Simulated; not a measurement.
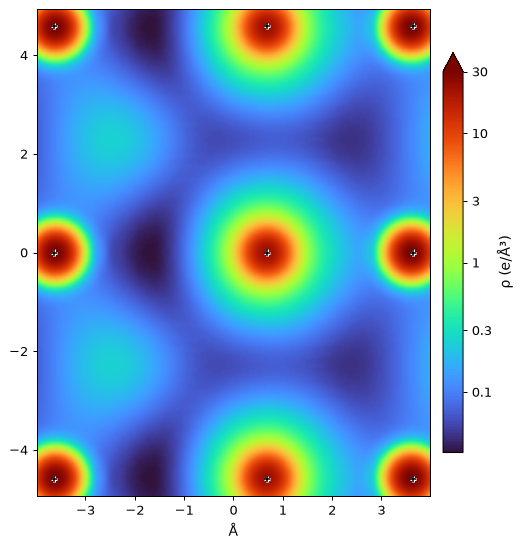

The valence charge density (pseudo) on a plane through atoms (crosses mark nuclei in the plane).

All numbers below come from DFT PBEsol, scalar-relativistic, plane waves, PAW.

Candidates:
A. Mg3Sb2, a = 4.59 Å, b = 4.59 Å, c = 7.27 Å, α = 90.00°, β = 90.00°, γ = 120.00°. Space group P-3m1.
B. Al3Cu, a = 3.89 Å, b = 3.89 Å, c = 3.89 Å, α = 90.00°, β = 90.00°, γ = 90.00°. Space group Pm-3m; a cell that goes back to a database of computed crystals (as listed there, or changed since), not necessarily the ambient phase; computed without spin polarisation.

Q: Which system is this?

A: Candidate A: Mg3Sb2 on the (11̄0) plane of the conventional cell, which holds Mg and Sb. Mg–Sb (2.96 Å): the density is about 0.23 e/Å³ at the midpoint, with its minimum of 0.15 e/Å³ about 1.1 Å from Mg.

Timing: of two timed runs behind this (inputs of 4 to 5 atoms), the shorter needed 29 s of wall time and the longer 30 s, on 1 to 2 threads of AMD EPYC 9B45 (Zen 5) or Arm Neoverse V1. The hosts were shared, so the times are rough. The program was a development build.
